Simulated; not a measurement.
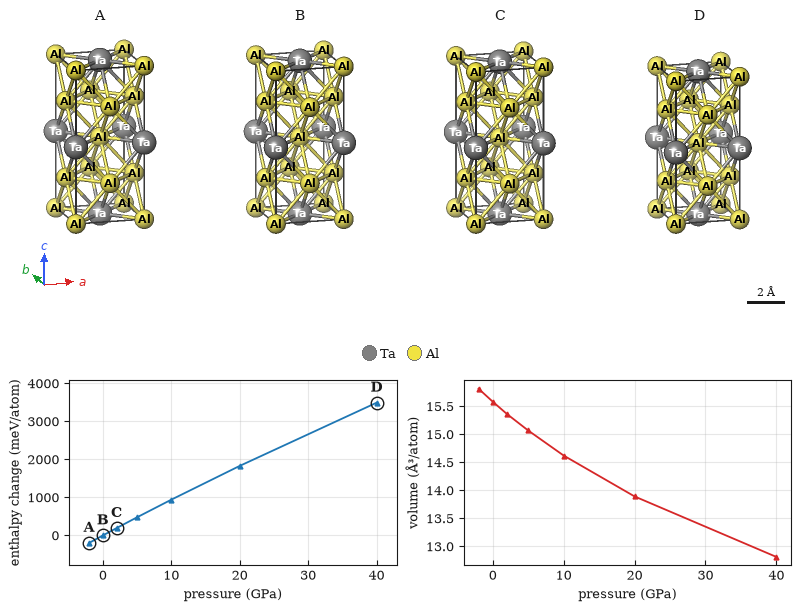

Members of a series of calculations on solid TaAl3 (set up in I4/mmm), marked on the first curve. Style: ball-and-stick. Shown: the conventional cell (2 times the calculation's cell), slightly off an axis. Lengths and directions refer to the drawn axes.

Method: DFT PBEsol, scalar-relativistic, plane waves, PAW. Settings: plane-wave cutoff 420 eV; k-point mesh 16 × 16 × 16; occupations gaussian; smearing width 0.1 eV; no spin polarisation.

Describe the series.

Answer. The structure is relaxed at several pressures. A (pressure −2.0 GPa): enthalpy change −196 meV/atom, volume 15.81 Å³ per atom. B (pressure 0.0 GPa): enthalpy change 0.0 meV/atom, volume 15.58 Å³ per atom. C (pressure 2.0 GPa): enthalpy change 193 meV/atom, volume 15.36 Å³ per atom. D (pressure 40.0 GPa): enthalpy change 3493 meV/atom, volume 12.81 Å³ per atom. The rest compares A with D. The drawn cell changes as follows: a = b 3.848 → 3.591 Å (−6.7 %), c 8.546 → 7.948 Å (−7.0 %); the volume changes by −19.0 %. Some distances before and after: Al–Ta 2.875 → 2.678 Å, Al–Al 2.875 → 2.678 Å, Al–Al 2.721 → 2.539 Å.

Cost: 7 of the runs behind this (inputs of 4 atoms) took 31 to 95 s of wall time each (median 35 s), on one thread of Arm Neoverse V1 or Intel Xeon 6975P-C (Granite Rapids). Among them: PBEsol cell relaxation, 95 s. The hosts were shared with other jobs. The program was a development build.
